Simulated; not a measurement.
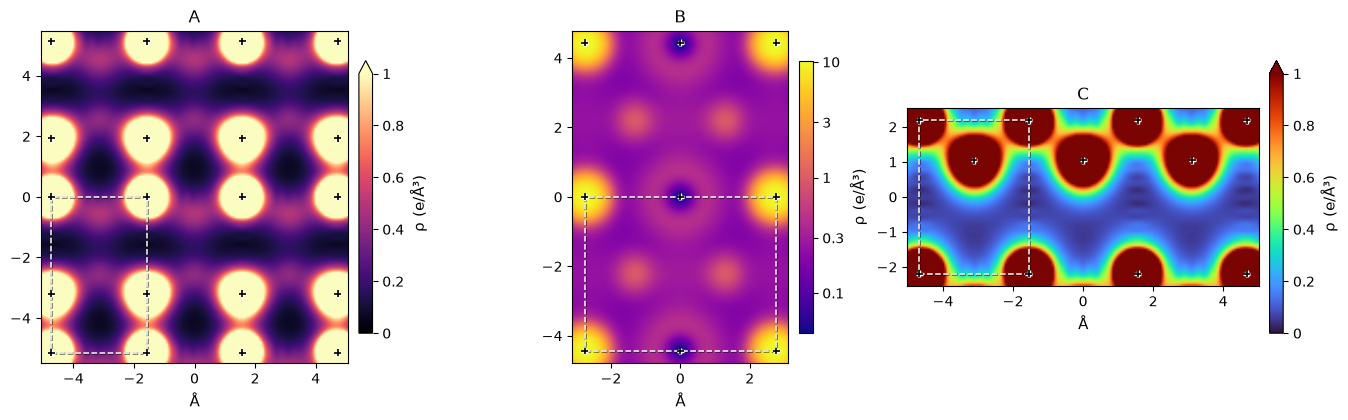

The valence pseudo-density of 3 systems, each on a plane through atoms (crosses mark nuclei in the plane).

Theory: DFT LDA, scalar-relativistic, plane waves, PAW.

System 1: Ti3Si, the (010) plane of the conventional cell. Space group P6₃/mmc; a cell that goes back to a database of computed crystals (as listed there, or changed since), not necessarily the ambient phase; computed without spin polarisation.

System 2: GaN, the (010) plane of the conventional cell. Space group P6₃mc.

System 3: AlGaN2, the (010) plane of the conventional cell. Space group P-4m2; a cell that goes back to a database of computed crystals (as listed there, or changed since), not necessarily the ambient phase.

```
Al Ga N
1.0
     3.11529    0.00000    0.00000
     0.00000    3.11529    0.00000
     0.00000    0.00000    4.38433
Al Ga N
1 1 2
Cartesian
  1.5576 1.5576 2.1922
  0.0000 0.0000 0.0000
  1.5576 0.0000 3.2446
  0.0000 1.5576 1.1397
```

Q: Which map belongs to which system?

A: Panel A is system 2, GaN: the plane holds Ga and N. Ga–N (1.93 Å): ρ at the midpoint is about 0.79 e/Å³. Panel B is system 1, Ti3Si: the plane holds Ti and Si. Panel C is system 3, AlGaN2: the plane holds Ga and N. Ga–N (1.93 Å): the density is about 0.77 e/Å³ at the midpoint.

Run times: 3 timed runs behind this (LDA cell relaxation; inputs of 4 to 8 atoms) needed 30 to 50 s of wall time each, on 1 to 2 threads of various Arm Neoverse and Intel Xeon processors. Launch command of the longest: `dft run input.yaml --threads 2 --pin off --max-ram 6144MiB --backend cpu --events-out ev --progress --plain --runs-dir out`. The hosts were shared with other jobs. The program was a development build.
